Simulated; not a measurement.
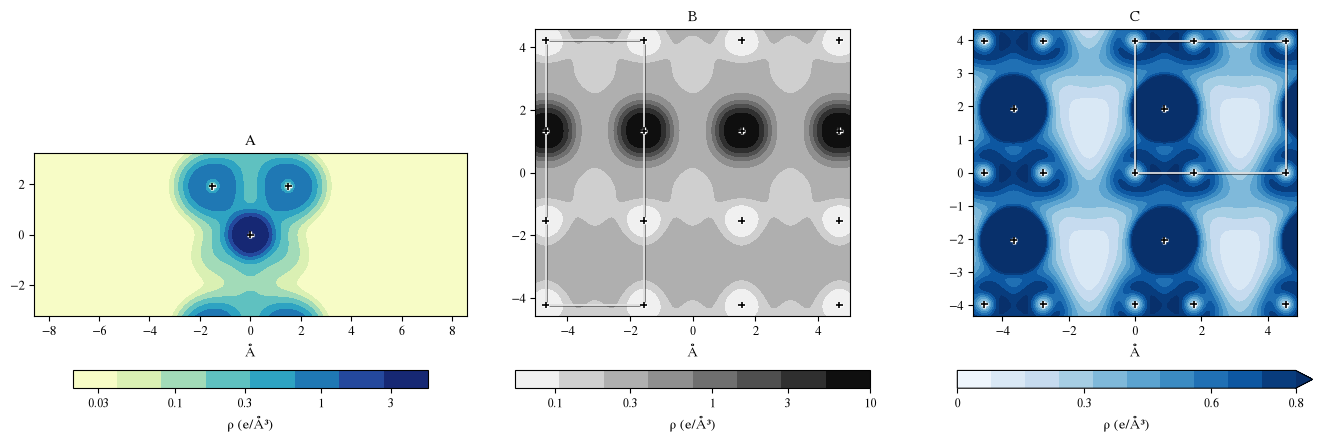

The valence charge density (pseudo) of 3 systems, each on a plane through atoms (crosses mark nuclei in the plane).

All numbers below come from an electronic-structure code, DFT r2SCAN, scalar-relativistic, plane waves, PAW.

System 1: WS$_{2}$, the (110) plane of the conventional cell. Space group P-6m2; a structure from a database of computed crystals, not necessarily the ambient phase; changed on purpose from its base cell (biaxial strain in the a-b plane, c and atoms relaxed: +4.5 %); computed pressure about −3 GPa in this cell.

System 2: B$_{2}$Ru, the (100) plane of the conventional cell. Space group Pmmn; changed on purpose from its base cell (volume × 0.94, shape and atoms relaxed); computed pressure about 21 GPa in this cell; computed without spin polarisation.

System 3: Al$_{2}$Ru, the (100) plane of the conventional cell. Space group I4/mmm; a cell that goes back to a database of computed crystals (as listed there, or changed since), not necessarily the ambient phase; computed without spin polarisation.

```cif
data_structure
_symmetry_space_group_name_H-M 'P 1'
_symmetry_Int_Tables_number 1
_cell_length_a 3.1218
_cell_length_b 3.1218
_cell_length_c 8.4450
_cell_angle_alpha 90.000
_cell_angle_beta 90.000
_cell_angle_gamma 90.000
_cell_volume 82.30
loop_
_atom_site_label
_atom_site_type_symbol
_atom_site_fract_x
_atom_site_fract_y
_atom_site_fract_z
_atom_site_occupancy
Al1 Al 0.50000 0.50000 0.15909 1
Al2 Al 0.00000 0.00000 0.34091 1
Al3 Al 0.00000 0.00000 0.65909 1
Al4 Al 0.50000 0.50000 0.84091 1
Ru1 Ru 0.00000 0.00000 0.00000 1
Ru2 Ru 0.50000 0.50000 0.50000 1
```

Question: Match each panel to its system.

Answer: Panel A is system 1, WS$_{2}$: the plane holds W and S. W–S (2.44 Å): ρ at the midpoint is about 0.6 e/Å³. Panel B is system 3, Al$_{2}$Ru: the plane holds Al and Ru. Al–Al (2.69 Å): ρ at the midpoint is about 0.24 e/Å³. Panel C is system 2, B$_{2}$Ru: the plane holds B and Ru. B–B (1.78 Å): ρ at the midpoint is about 0.79 e/Å³.

Wall times: r2SCAN single point (6 atoms), 28 s on one thread of Intel Xeon Platinum 8375C (Ice Lake); r2SCAN cell relaxation (3 atoms), 1.8 min on one thread of AMD EPYC (Zen 3); r2SCAN fixed-volume relaxation (6 atoms), 4 min on 2 threads of AMD EPYC (Zen 3). Launch command of the longest: `dft run input.yaml --threads 2 --pin off --max-ram 5120MiB --backend cpu --events-out ev --progress --plain --runs-dir out`. Each time covers all that its run computed. The hosts were shared, so the times are rough. The program was a development build.
